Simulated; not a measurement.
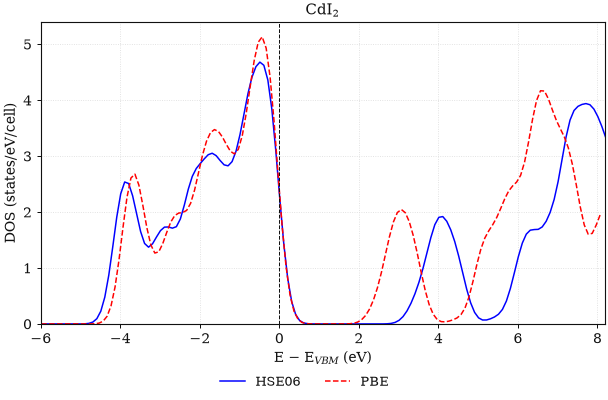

Total densities of states of CdI2-type CdI$_{2}$, space group P-3m1, 3 atoms in the cell (a = 4.244 Å, c = 6.859 Å (hexagonal axes)), by two methods on the same cell. The DOS curves are built from the levels of the k mesh with Gaussians 0.55 eV wide, which also blur the band edges; ripples of that width can come from the mesh. Each is counted from its own valence-band top.

What changes from one method to the other?

Answer. HSE06 gives a gap of 3.36 eV and PBE gives a gap of 2.38 eV.

Settings. HSE06: built-in PAW, no spin polarisation, no spin-orbit coupling, 6×6×4 k mesh, 420 eV cutoff, Fermi-Dirac smearing of 0.05 eV. PBE: PBE with D4 dispersion, built-in PAW, no spin polarisation, no spin-orbit coupling, 7×7×4 k mesh, 420 eV cutoff, Fermi-Dirac smearing of 0.1 eV.

Gaps are the smallest over all k points computed. Spin-orbit coupling is left out, which matters for I. LDA, GGA and most meta-GGA functionals understate gaps. HSE06: the PAW data sets were made with another functional.

Wall times with 3 atoms in the input: PBE+D4 band structure, 3.8 s on 2 threads of Intel Xeon 6975P-C (Granite Rapids); HSE06 band structure, 94 s on one NVIDIA H100 GPU, with 2 threads of AMD EPYC 7R13 (Zen 3). This isn't a like-for-like benchmark. The hosts were shared with other jobs. The program was a development build.
